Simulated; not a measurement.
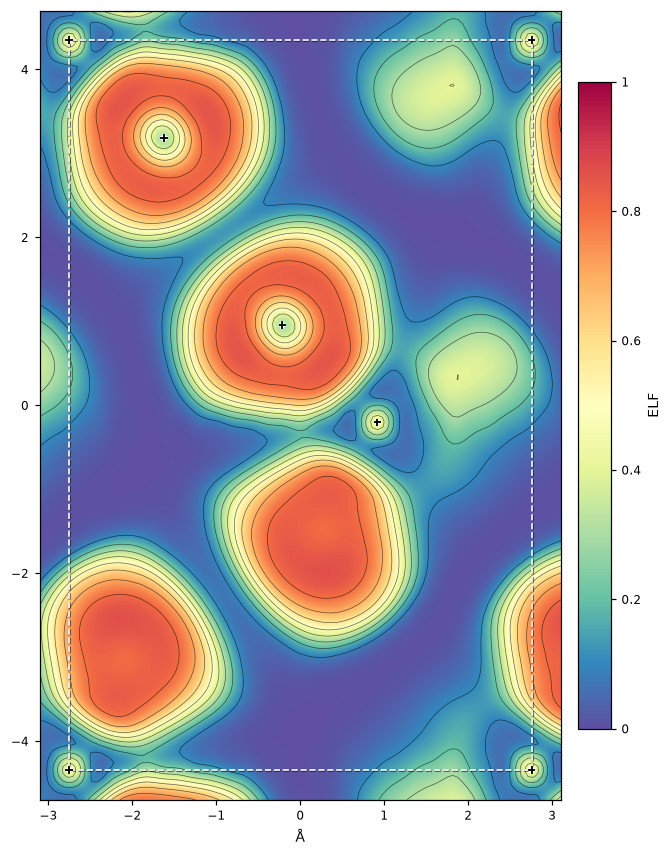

The ELF on a plane through atoms (crosses mark nuclei in the plane).

The calculation used DFT PBE, scalar-relativistic, plane waves, PAW.

Candidates:
A. W13S25 (cell charge −1, with a compensating background) (cell with a defect), a = 10.00 Å, b = 10.00 Å, c = 10.00 Å, α = 70.19°, β = 70.19°, γ = 70.19°. Spin-polarised.
B. HfSn15O16 (cell charge −1, with a compensating background) (cell with a defect), a = 9.25 Å, b = 9.25 Å, c = 9.25 Å, α = 107.47°, β = 107.47°, γ = 113.56°. The program warned that a starting moment wasn't kept; spin-polarised, but the moments vanished.
C. SiO2, a = 5.02 Å, b = 5.02 Å, c = 5.51 Å, α = 90.00°, β = 90.00°, γ = 120.00°. Space group P3₁21; a cell that goes back to a database of computed crystals (as listed there, or changed since), not necessarily the ambient phase.

Q: Which candidate gave the map?

A: Candidate C: SiO2 on the (110) plane of the conventional cell, which holds Si and O. Si–O (1.63 Å): the ELF peaks at about 0.85 between the atoms; a polar covalent bond.

Wall time of the runs: PBE cell relaxation (9 atoms), 42 s on 2 threads; PBE relaxation (2 runs, 32 to 38 atoms), 78 s to 12 min each on 4 threads. They ran on various Arm Neoverse and Intel Xeon processors. Each time covers all that its run computed. The hosts were shared with other jobs. The program was a development build.
